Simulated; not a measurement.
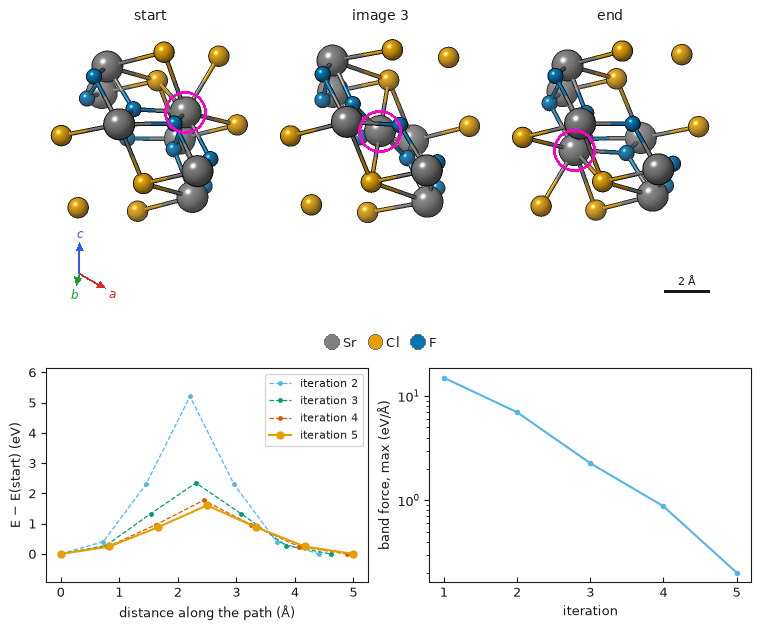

A nudged-elastic-band calculation for a defect cell of composition Sr₇Cl₈F₈ with a Sr vacancy (23 atoms in the cell). Images are numbered from 0 (start) to 6 (end). The plot follows the band through its iterations. Style: ball-and-stick. Shown: the atoms within 5.0 Å of the middle of the path, from a free direction. The moving atom is ringed, with any periodic copies. Bonds to atoms that aren't drawn are left out.

Level of theory: DFT PBE, scalar-relativistic, plane waves, PAW. Run with plane-wave cutoff 420 eV; k-point mesh 4 × 4 × 4; Gaussian smearing 0.05 eV; 5 movable images; no climbing image; force threshold 0.05 eV/Å; iteration limit 5.

How did the profile develop, and is the result final?

The result isn't final. The band hadn't converged when the run stopped after 5 iterations. The largest component of the band force went from 15 to 0.2 eV/Å. The barrier read from it is provisional: over the last two iterations the highest image moved from 2.35 eV to 1.61 eV. The first iteration put the highest image at 12.11 eV. The barrier is about 1.61 eV in both directions, with image 3 at the top; the ends have the same energy.

Limits of the set-up: the periodic images lie only 8.3 Å apart, so the values are limited by the cell's size.

The PBE path search behind this (23 atoms in its input) lasted 19 min of wall time on 4 threads (processor not recorded). Command: `dft run input.yaml --threads 4 --pin off --max-ram 9216MiB --backend cpu --events-out ev --progress --plain --runs-dir out`. The program was a development build.
